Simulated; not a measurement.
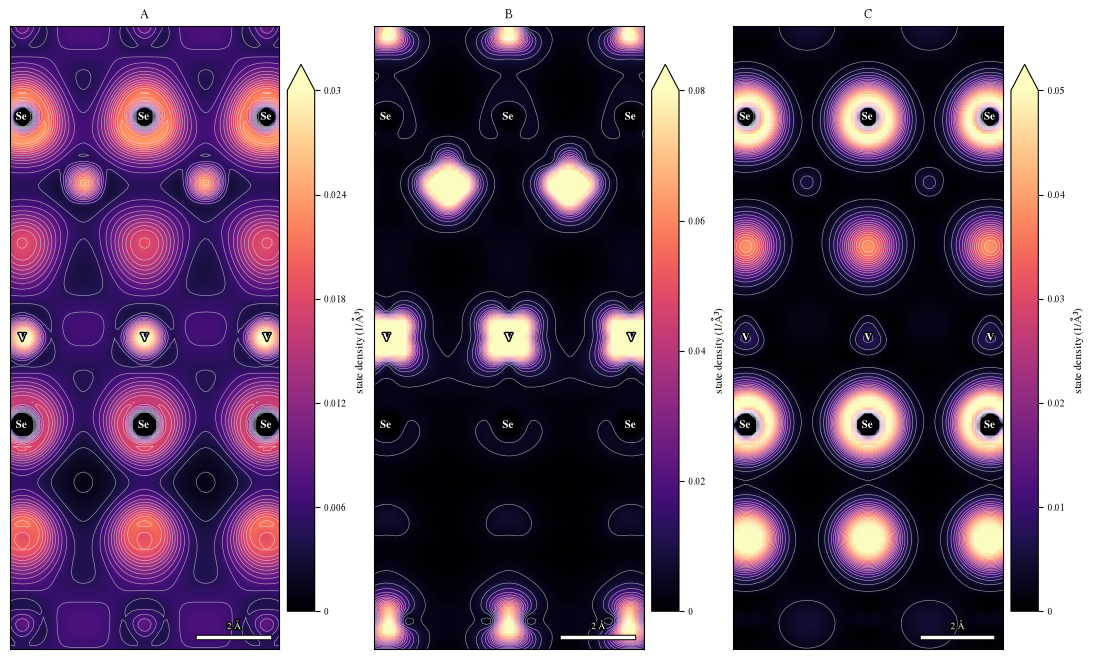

V$_{3}$Se$_{4}$: densities of the states in three energy windows, on the (101) plane of the conventional cell.

Space group C2/m; not relaxed (largest force 0.7 eV/Å); spin-polarised. Net moment 2.5 μB in the 7-atom cell of the calculation; other magnetic orders weren't tried.

All numbers below come from an electronic-structure code, DFT PBE, scalar-relativistic, plane waves, PAW.

Core electrons are frozen (PAW), so the fields are smoothed inside the atomic spheres.

Question: Match the panels to the energy ranges (zero at the Fermi level): −15.1 to −12.9 eV, −6.8 to −4.5 eV and −1.2 to 0.0 eV.

Answer: Panel A: −6.8 to −4.5 eV, the lower third of the occupied valence band, mainly Se 4p (75 %) and V 3d (15 %).
Panel B: −1.2 to 0.0 eV, the filled states just under the Fermi level, mainly V 3d (90 %) and Se 4p (10 %).
Panel C: −15.1 to −12.9 eV, a separate group of bands (semicore or deep states), mainly Se 4s (85 %) and V 4s (10 %).
The characters are Löwdin shares on a minimal set of atomic orbitals.

The run took 4.9 min on 2 threads of Arm Neoverse N1, on a shared host, peak memory 1.5 GiB.
